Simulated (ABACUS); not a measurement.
**Geometry relaxation, with input and output: AgRh (part 4 of 5)**

Continued. System: AgRh (2 atoms in the cell). Method: Kohn-Sham DFT of a periodic cell, PBE, PseudoDojo NC SR 0.4.1 PBE standard, no spin polarisation (ABACUS 3.10.1); cutoff 1210.91 eV, 8×8×4 k-mesh, fermi-dirac of 0.05 eV. The structure derives from a Materials Project entry. It belongs to a series of runs on one base structure; here: pressure_kbar = 50.

Geometry of the input (Å; fractional positions):
```
2.7776  0.0000  0.0000
-1.3888  2.4055  0.0000
0.0000  0.0000  4.8086
Ag 0.0000  0.0000  0.5000
Rh 0.6667  0.3333  0.0000
```

### The program's output, continued
```
----------------------------------------------------------
 E_KohnSham     -544.5762103817      -7409.3394564381
 E_KS(sigma->0) -544.5751838069      -7409.3254891714
 E_Harris       -544.5755185979      -7409.3300442360
 E_band         -23.0620951185       -313.7759014297
 E_one_elec     -170.3849405060      -2318.2060442723
 E_Hartree      108.7464230904       1479.5709911476
 E_xc           -84.1792503319       -1145.3174578828
 E_Ewald        -398.7563894846      -5425.3590108973
 E_entropy(-TS) -0.0020531496        -0.0279345333
 E_descf        0.0000000000         0.0000000000
 E_exx          0.0000000000         0.0000000000
 E_Fermi        1.4206567006         19.3290260297
----------------------------------------------------------

 charge density convergence is achieved
 final etot is -7409.33945643808 eV
 EFERMI = 19.32902602973 eV

 STATE ENERGY(eV) AND OCCUPATIONS    NSPIN == 1
[... levels at 8 further k points ...]

------------------------------------------------------------------------------------------
 TOTAL-FORCE (eV/Angstrom)
------------------------------------------------------------------------------------------
                       Ag1         0.0000000000         0.0000000000         0.0000000000
                       Rh1         0.0000000000         0.0000000000         0.0000000000
------------------------------------------------------------------------------------------

----------------------------------------------------------------
 TOTAL-STRESS (KBAR)
----------------------------------------------------------------
        50.9539657538         0.0000000000         0.0000000000
         0.0000000000        50.9539657518         0.0000000000
         0.0000000000        -0.0000000000        50.9907208594
----------------------------------------------------------------
 TOTAL-PRESSURE: 50.966217 KBAR

 Largest gradient in force is 0.000000 eV/A.
 Threshold is 0.005000 eV/A.

 Largest gradient in stress is 0.990721 kbar.
 Threshold is 0.500000 kbar.

 Relaxation is not converged yet!
DIRECT COORDINATES
    atom                   x                   y                   z     mag                  vx                  vy                  vz
taud_Ag1            0.0000000000        0.0000000000        0.5000000000  0.0000        0.0000000000        0.0000000000        0.0000000000
taud_Rh1            0.6666666667        0.3333333333        0.0000000000  0.0000        0.0000000000        0.0000000000        0.0000000000

                          Volume (Bohr^3) = 207.372276
                             Volume (A^3) = 30.729364

 Lattice vectors: (Cartesian coordinate: in unit of a_0)
            +2.750396           -0.000000           +0.000000
            -1.375198           +2.381913           -0.000000
            +0.000000           +0.000000           +4.690649
 Reciprocal vectors: (Cartesian coordinate: in unit of 2 pi/a_0)
            +0.363584           +0.209915           -0.000000
            +0.000000           +0.419831           -0.000000
            -0.000000           +0.000000           +0.213190

 -------------------------------------------
 STEP OF RELAXATION : 8
 -------------------------------------------

[... set-up of the moved cell ...]

 PW ALGORITHM --------------- ION=   8  ELEC=   1--------------------------------
 Notice: Threshold on eigenvalues was too large.
 hsover_error=0.360000 > DRHO=0.000000
 Origin diag ethr = 0.010000
 New diag ethr = 0.000000

 Density error is 0.000000099056
                          Error Threshold = 0.000000000378
----------------------------------------------------------
     Energy           Rydberg                 eV
----------------------------------------------------------
 E_KohnSham     -544.5762419697      -7409.3398862149
 E_Harris       -544.5788045585      -7409.3747520235
 E_Fermi        1.4198695844         19.3183167642
----------------------------------------------------------

 PW ALGORITHM --------------- ION=   8  ELEC=   2--------------------------------

 Density error is 0.000000307240
                          Error Threshold = 0.000000000275
----------------------------------------------------------
     Energy           Rydberg                 eV
----------------------------------------------------------
 E_KohnSham     -544.5762419711      -7409.3398862332
 E_Harris       -544.5734734519      -7409.3022185975
 E_Fermi        1.4197450153         19.3166219149
----------------------------------------------------------

 PW ALGORITHM --------------- ION=   8  ELEC=   3--------------------------------

 Density error is 0.000000007030
                          Error Threshold = 0.000000000275
----------------------------------------------------------
     Energy           Rydberg                 eV
----------------------------------------------------------
 E_KohnSham     -544.5762420139      -7409.3398868167
 E_KS(sigma->0) -544.5752150326      -7409.3259140182
 E_Harris       -544.5753993556      -7409.3284218616
 E_band         -23.0885942339       -314.1364403914
 E_one_elec     -170.4780192726      -2319.4724458611
 E_Hartree      108.7793161595       1480.0185243131
 E_xc           -84.1785672669       -1145.3081643066
 E_Ewald        -398.6969176712      -5424.5498553652
 E_entropy(-TS) -0.0020539628        -0.0279455969
 E_descf        0.0000000000         0.0000000000
 E_exx          0.0000000000         0.0000000000
 E_Fermi        1.4198277110         19.3177470475
----------------------------------------------------------

 charge density convergence is achieved
 final etot is -7409.33988681668 eV
 EFERMI = 19.31774704747 eV

 STATE ENERGY(eV) AND OCCUPATIONS    NSPIN == 1
 1/8 kpoint (Cartesian) = 0.00000 0.00000 0.00000 (3069 pws)
       1     -72.376497       0.007812
       2     -58.658189       0.007812
       3     -35.843323       0.007812
       4     -35.745182       0.007812
       5     -35.745182       0.007812
       6     -26.417692       0.007812
       7     -26.365345       0.007812
       8     -26.365345       0.007812
       9      11.837115       0.007812
      10      13.337856       0.007812
      11      14.913424       0.007812
      12      14.913424       0.007812
      13      15.977668       0.007812
      14      16.115406       0.007812
      15      16.115406       0.007812
      16      17.441625       0.007812
      17      17.441625       0.007812
      18      19.429375       0.000757
      19      19.429375       0.000757
      20      19.503314       0.000186
      21      25.178433       0.000000
      22      36.106156       0.000000

 2/8 kpoint (Cartesian) = -0.04545 0.02624 0.00000 (3071 pws)
       1     -72.373052       0.046875
       2     -58.649993       0.046875
       3     -35.839098       0.046875
       4     -35.777552       0.046875
       5     -35.753239       0.046875
       6     -26.431427       0.046875
       7     -26.409197       0.046875
       8     -26.381230       0.046875
       9      12.330185       0.046875
      10      13.618382       0.046875
      11      14.730522       0.046875
      12      15.189099       0.046875
      13      15.660575       0.046875
      14      16.016911       0.046875
      15      16.251160       0.046875
      16      17.248831       0.046875
      17      17.804121       0.046875
      18      18.069699       0.046875
      19      19.404249       0.007059
      20      21.537977       0.000000
      21      25.209576       0.000000
      22      35.620210       0.000000

 3/8 kpoint (Cartesian) = -0.09090 0.05248 0.00000 (3092 pws)
       1     -72.364729       0.046875
       2     -58.630158       0.046875
       3     -35.855279       0.046875
       4     -35.828890       0.046875
       5     -35.772648       0.046875
       6     -26.589202       0.046875
       7     -26.419412       0.046875
       8     -26.388633       0.046875
       9      13.337621       0.046875
      10      13.995712       0.046875
      11      14.754986       0.046875
      12      14.919794       0.046875
      13      15.788428       0.046875
      14      15.907504       0.046875
      15      16.374085       0.046875
      16      17.227775       0.046875
      17      17.682335       0.046875
      18      18.771615       0.046874
      19      19.340225       0.018256
      20      24.045546       0.000000
      21      25.423329       0.000000
      22      31.461209       0.000000

 4/8 kpoint (Cartesian) = -0.13634 0.07872 0.00000 (3082 pws)
       1     -72.356395       0.046875
       2     -58.610257       0.046875
       3     -35.932421       0.046875
       4     -35.818673       0.046875
       5     -35.792001       0.046875
       6     -26.744566       0.046875
       7     -26.457362       0.046875
       8     -26.367989       0.046875
       9      13.252398       0.046875
      10      14.044518       0.046875
      11      14.369679       0.046875
      12      15.571596       0.046875
      13      15.984400       0.046875
      14      16.702284       0.046875
      15      16.709224       0.046875
      16      16.721653       0.046875
      17      19.272508       0.033372
      18      19.333224       0.019839
      19      19.925500       0.000000
      20      25.719741       0.000000
      21      26.671598       0.000000
      22      27.566681       0.000000

 5/8 kpoint (Cartesian) = 0.18179 0.31487 0.00000 (3074 pws)
       1     -72.352940       0.023438
       2     -58.601993       0.023438
       3     -35.964206       0.023438
       4     -35.814439       0.023438
       5     -35.800001       0.023438
       6     -26.808242       0.023438
       7     -26.473012       0.023438
       8     -26.359415       0.023438
       9      13.097269       0.023438
      10      13.788562       0.023438
      11      14.400818       0.023438
      12      15.484827       0.023438
      13      16.128757       0.023438
      14      16.525596       0.023438
      15      17.095854       0.023438
      16      17.551040       0.023437
      17      19.243628       0.019100
      18      20.487155       0.000000
      19      21.203398       0.000000
      20      23.475902       0.000000
      21      28.112009       0.000000
      22      28.321788       0.000000

 6/8 kpoint (Cartesian) = -0.04545 0.07872 0.00000 (3068 pws)
       1     -72.367168       0.046875
       2     -58.635975       0.046875
       3     -35.831881       0.046875
       4     -35.829027       0.046875
       5     -35.770542       0.046875
       6     -26.535939       0.046875
       7     -26.415669       0.046875
       8     -26.394664       0.046875
       9      13.194878       0.046875
      10      14.031839       0.046875
      11      14.435379       0.046875
      12      15.040644       0.046875
      13      15.779783       0.046875
      14      15.815085       0.046875
      15      16.666008       0.046875
      16      16.986259       0.046875
      17      17.484001       0.046875
      18      18.617573       0.046875
      19      19.294852       0.028712
      20      23.374653       0.000000
      21      25.350375       0.000000
      22      33.833486       0.000000

[... levels at 2 further k points ...]

------------------------------------------------------------------------------------------
 TOTAL-FORCE (eV/Angstrom)
------------------------------------------------------------------------------------------
                       Ag1         0.0000000000         0.0000000000         0.0000000000
                       Rh1         0.0000000000         0.0000000000         0.0000000000
------------------------------------------------------------------------------------------

----------------------------------------------------------------
 TOTAL-STRESS (KBAR)
----------------------------------------------------------------
        50.0877670186        -0.0000000000         0.0000000000
         0.0000000000        50.0877670165         0.0000000000
         0.0000000000         0.0000000000        50.2300497566
----------------------------------------------------------------
 TOTAL-PRESSURE: 50.135195 KBAR

 Largest gradient in force is 0.000000 eV/A.
 Threshold is 0.005000 eV/A.

 Largest gradient in stress is 0.230050 kbar.
 Threshold is 0.500000 kbar.

 Relaxation is converged!

 --------------------------------------------
 !FINAL_ETOT_IS -7409.3398868166786997 eV
 --------------------------------------------
```

### Trajectory as extended XYZ (Å, eV, eV/Å), 8 frames, from step=0 to step=7
```
2
Lattice="2.7776 0.0000 0.0000 -1.3888 2.4055 0.0000 0.0000 0.0000 4.8086" Properties=species:S:1:pos:R:3:forces:R:3 step=0 energy=-7409.34896 pressure_GPa=-2.15
Ag    0.0000    0.0000    2.4043    0.0000   0.0000   0.0000
Rh    1.3888    0.8018    0.0000    0.0000   0.0000   0.0000
2
Lattice="2.6860 0.0000 0.0000 -1.3430 2.3261 0.0000 0.0000 0.0000 4.6090" Properties=species:S:1:pos:R:3:forces:R:3 step=1 energy=-7409.19750 pressure_GPa=19.38
Ag    0.0000    0.0000    2.3045    0.0000   0.0000   0.0000
Rh    1.3430    0.7754    0.0000    0.0000   0.0000   0.0000
2
Lattice="2.7444 0.0000 -0.0000 -1.3722 2.3767 0.0000 -0.0000 0.0000 4.7363" Properties=species:S:1:pos:R:3:forces:R:3 step=2 energy=-7409.34284 pressure_GPa=4.21
Ag    0.0000    0.0000    2.3682    0.0000   0.0000   0.0000
Rh    1.3722    0.7922    0.0000    0.0000   0.0000   0.0000
2
Lattice="2.7406 0.0000 -0.0000 -1.3703 2.3735 0.0000 -0.0000 0.0000 4.7281" Properties=species:S:1:pos:R:3:forces:R:3 step=3 energy=-7409.33898 pressure_GPa=5.03
Ag    0.0000    0.0000    2.3641    0.0000   0.0000   0.0000
Rh    1.3703    0.7912    0.0000    0.0000   0.0000   0.0000
2
Lattice="2.7493 0.0000 0.0000 -1.3747 2.3810 -0.0000 -0.0000 0.0000 4.6959" Properties=species:S:1:pos:R:3:forces:R:3 step=4 energy=-7409.34017 pressure_GPa=4.95
Ag    0.0000    0.0000    2.3479    0.0000   0.0000   0.0000
Rh    1.3747    0.7937    0.0000    0.0000   0.0000   0.0000
2
Lattice="2.7506 0.0000 0.0000 -1.3753 2.3821 -0.0000 0.0000 0.0000 4.6911" Properties=species:S:1:pos:R:3:forces:R:3 step=5 energy=-7409.34011 pressure_GPa=4.95
Ag    0.0000    0.0000    2.3455    0.0000   0.0000   0.0000
Rh    1.3753    0.7940    0.0000    0.0000   0.0000   0.0000
2
Lattice="2.7500 -0.0000 0.0000 -1.3750 2.3816 -0.0000 0.0000 0.0000 4.6899" Properties=species:S:1:pos:R:3:forces:R:3 step=6 energy=-7409.33946 pressure_GPa=5.10
Ag    0.0000    0.0000    2.3449    0.0000   0.0000   0.0000
Rh    1.3750    0.7939    0.0000    0.0000   0.0000   0.0000
2
Lattice="2.7504 -0.0000 0.0000 -1.3752 2.3819 -0.0000 0.0000 0.0000 4.6906" Properties=species:S:1:pos:R:3:forces:R:3 step=7 energy=-7409.33989 pressure_GPa=5.01
Ag    0.0000    0.0000    2.3453    0.0000   0.0000   0.0000
Rh    1.3752    0.7940    0.0000    0.0000   0.0000   0.0000
```

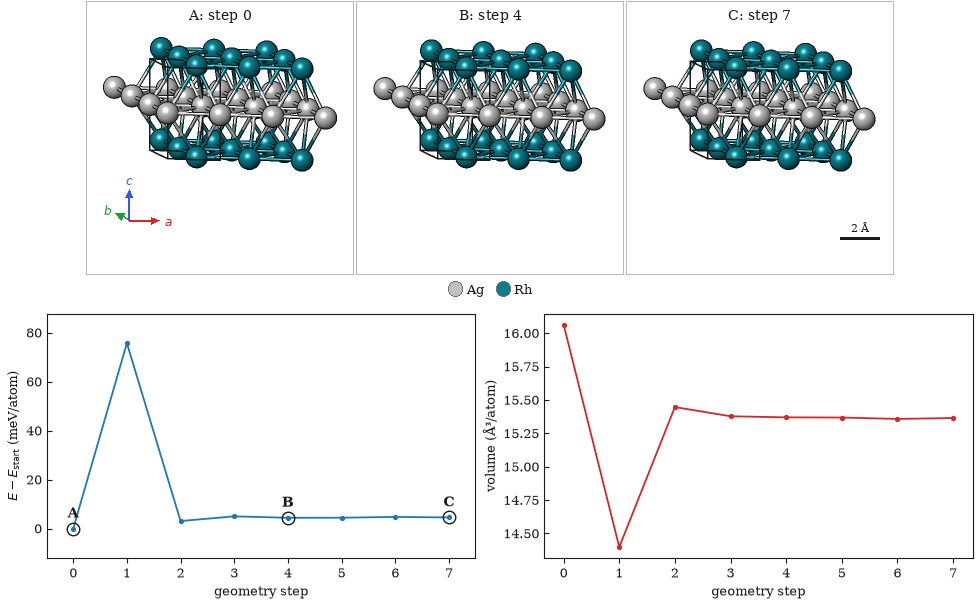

*Frames of the relaxation (ball-and-stick view of the cell of the calculation, repeated 3 × 3 × 1, seen slightly off an axis) above the curves, on which the letters mark them (steps are counted from 0).*

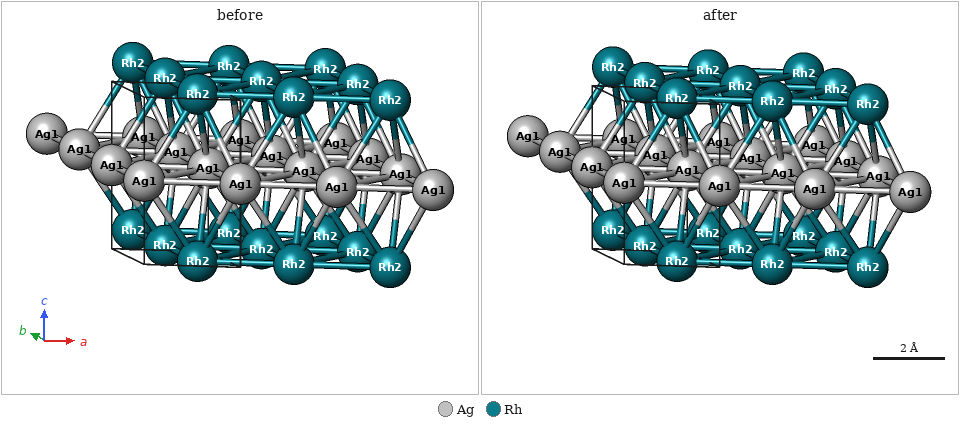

*Before (left) and after (right) the relaxation, at one scale (ball-and-stick view of the cell of the calculation, repeated 3 × 3 × 1, seen slightly off an axis).*

No atom moves by more than 0.005 Å relative to the cell. The volume changes by −4.4 %, with a = b 2.778 → 2.750 Å (−1.0 %), c 4.809 → 4.691 Å (−2.5 %). Among the contacts that change: Ag1–Rh2 2.890 → 2.832 Å, Ag1–Ag1 2.778 → 2.750 Å, Rh2–Rh2 2.778 → 2.750 Å. The space group stays P-6m2 (No. 187). The energy rises by 4.5 meV per atom in 7 geometry steps. All forces vanish by symmetry, so only the cell relaxes. Pressure: −2.15 GPa at the start and 5.01 GPa at the end. (Atoms are counted from 1 in the order of the input.)

The run was set up as follows.

Time and hardware: the PBE cell relaxation behind this (2 atoms in its input) took 29 s of wall time on 4 MPI ranks of Intel Xeon 6975P-C (Granite Rapids). The host was shared with other jobs, which can slow a run.
